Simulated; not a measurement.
SiC

Input

```
crystal:
  lattice:
    - [3.1499399218, 0.0, 0.0]
    - [-1.5749699609, 2.7279279927, 0.0]
    - [0.0, 0.0, 9.6052687455]
  atoms:
    - { symbol: Si, position: [0.6208586978, 0.3333333333, 0.9378278417] }
    - { symbol: Si, position: [0.3791413022, 0.6666666667, 0.4378278417] }
    - { symbol: Si, position: [0.0200261305, 0.0, 0.6878973493] }
    - { symbol: Si, position: [-0.0200261305, 0.0, 0.1878973493] }
    - { symbol: C, position: [0.6806343695, 0.3333333333, 0.7498191684] }
    - { symbol: C, position: [0.3193656305, 0.6666666667, 0.2498191684] }
    - { symbol: C, position: [0.0453855368, 0.0, 0.5004546406] }
    - { symbol: C, position: [-0.0453855368, 0.0, 0.0004546406] }
basis:
  ecutwfc: 520.0
kpoints:
  mp_grid: { grid: [12, 12, 4] }
hamiltonian:
  xc: pbesol
  pseudopotentials: { kind: paw, paw: { folder: soft_1 } }
scf:
  occupations: { method: gaussian, width: 0.05 }
output:
  forces: true
  stress: true
  eigenvalues: true
  write_density: true
  write_potential: true
  elf: true
  volumetric_format: npy
```

Launched as:

```sh
dft run input.yaml --threads 2 --pin off --max-ram 4096MiB --backend cpu --events-out ev --progress --plain --runs-dir out
```

Below, planes, directions and counts refer to the conventional cell (a = 3.15 Å, b = 9.61 Å, c = 3.15 Å, α = 90.00°, β = 120.00°, γ = 90.00°).

Space group P2₁; a point of a scan over the structure, not its minimum; a structure from a database of computed crystals, not necessarily the ambient phase; changed on purpose from its base cell (mode 4 frozen in at -0.141 Å, strain +e along z and -e/2 along x and y -0.0467); not relaxed (largest force 1.1 eV/Å); PAW files of the earlier set (soft_1).

Level of theory: DFT PBEsol, scalar-relativistic, plane waves, PAW.

Q: What can the converged valence pseudo-density and electron localisation function tell about the bonding?

A: Si–C (1.80 Å): the density is about 1 e/Å³ at the midpoint; the ELF peaks at about 0.95 between the atoms: a covalent bond.

Q: Does the calculation give a band gap?

A: It is gapped, with a Kohn–Sham gap of 1.6 eV at the computed k-points, an upper bound to the gap of this method.

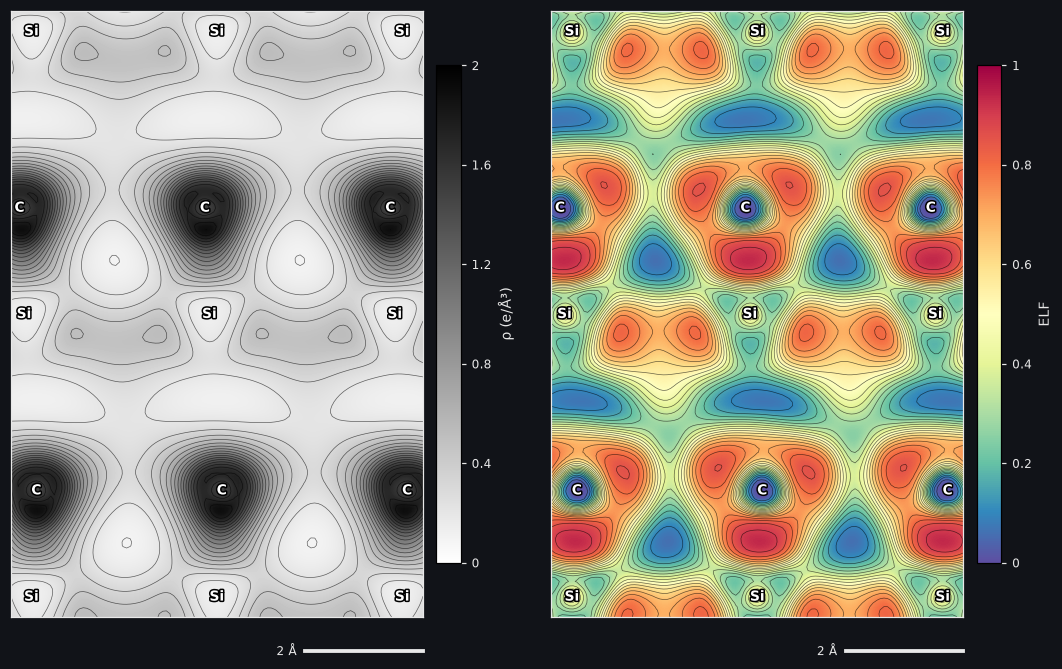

Computed valence pseudo-density and electron localisation function on the (001) plane of the conventional cell, in this order. Atoms just off the plane (Si, 0.9 Å away and C, 0.9 Å away) can leave unmarked features too.

Core electrons are frozen (PAW), and the valence fields are smoothed inside the atomic spheres.

The PBEsol single point behind this (8 atoms in its input) took 22 s of wall time on 2 threads of Intel Xeon Platinum 8488C (Sapphire Rapids), with a peak memory of 0.77 GiB. The host was shared with other jobs. The program was a development build.
